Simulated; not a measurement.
System: In$_{8}$Ga$_{16}$CuN$_{24}$ (cell with a defect).

In$_{8}$Ga$_{16}$CuN$_{24}$ (cell with a defect), 49 atoms, a = 7.91 Å, b = 7.91 Å, c = 10.02 Å, α = 90.00°, β = 90.00°, γ = 93.92°.

The program warned that a starting moment wasn't kept; spin-polarised, but the moments vanished.

These are results of DFT PBE, scalar-relativistic, plane waves, PAW, not measurements.

### What can the converged valence pseudo-density and electron localisation function tell about the bonding?

Ga–N (1.97 Å): ρ at the midpoint is about 0.72 e/Å³; the ELF peaks at about 0.85 in the valence shell of N, 0.7 Å from its nucleus, and is about 0.45 at the midpoint.
Ga–N (2.05 Å): ρ is about 0.6 e/Å³ halfway; the ELF peaks at about 0.85 in the valence shell of N, 0.7 Å from its nucleus, and is about 0.45 at the midpoint.

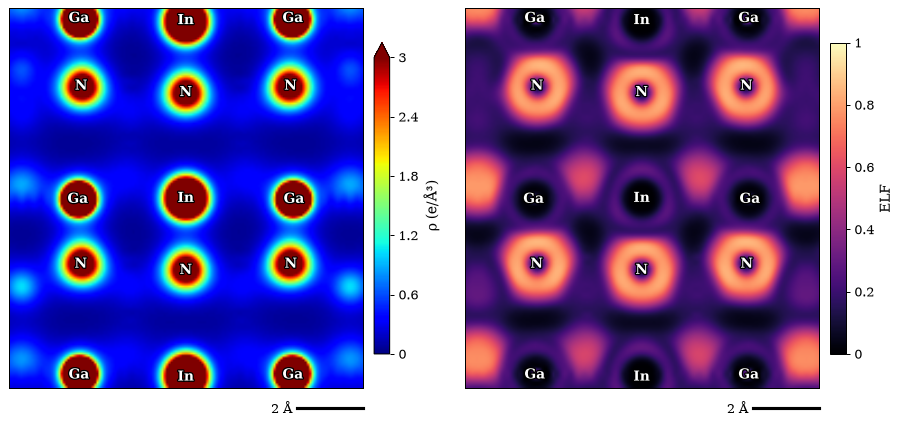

Computed valence pseudo-density and electron localisation function on the (11̄0) plane of the calculation cell, in this order. Atoms just off the plane (In, 0.8 Å away, Ga, 0.9 Å away, N, 0.7 Å away and Cu, 0.9 Å away) can leave unmarked features too.

The PBE relaxation behind this (49 atoms in its input) took 6.6 min on 4 threads of AMD EPYC 7B13 (Zen 3), with a peak memory of 3.6 GiB. Command: `dft run input.yaml --threads 4 --pin off --max-ram 10240MiB --backend cpu --events-out ev --progress --plain --runs-dir out`. The host was shared with other jobs. The program was a development build.
